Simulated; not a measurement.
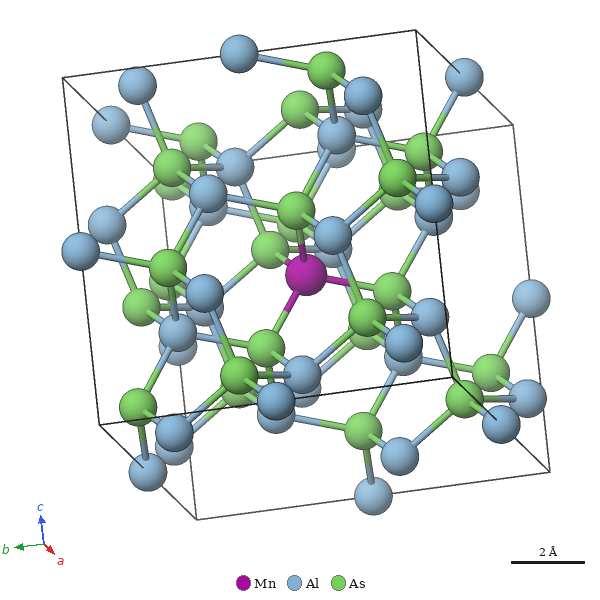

Ball-and-stick representation of a periodic structure, projected from a general direction. The supercell is outlined; an atom on or near a face, edge or corner is repeated at each equivalent position. The host is AlAs, in a cell of 48 sites, and the cell carries a charge of +1.

Q: Where does the cell differ from the host, and how?

A: Manganese on an aluminium site (a substitutional impurity). It is bonded to four As in a tetrahedral arrangement at about 2.4 Å.

Run with an electronic-structure code, DFT PBE, scalar-relativistic, plane waves, PAW and these settings: wavefunction cutoff 420 eV, k-grid 2×2×2, Gaussian smearing of 0.01 eV, collinear spins.

Q: Does the defect carry a magnetic moment?

A: Yes, a net moment of 3.0 μB per cell in this solution.

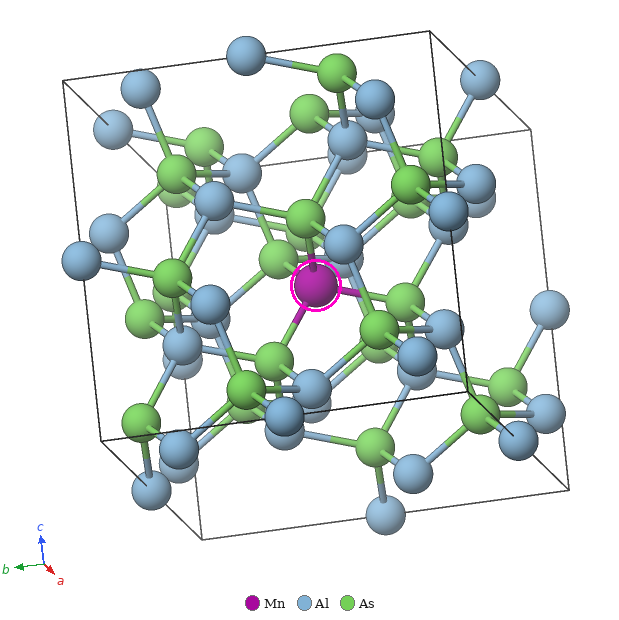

The same cell with a ring at the defect's site.

The atoms were relaxed in the host's cell with DFT PBE, scalar-relativistic, plane waves, PAW.

Cost: a run of the PBE relaxation behind this (48 atoms in its input) took 5.8 min of wall time on 4 threads of Arm Neoverse V1, with a peak memory of 4.3 GiB. The machine was shared, and the program was a development build.
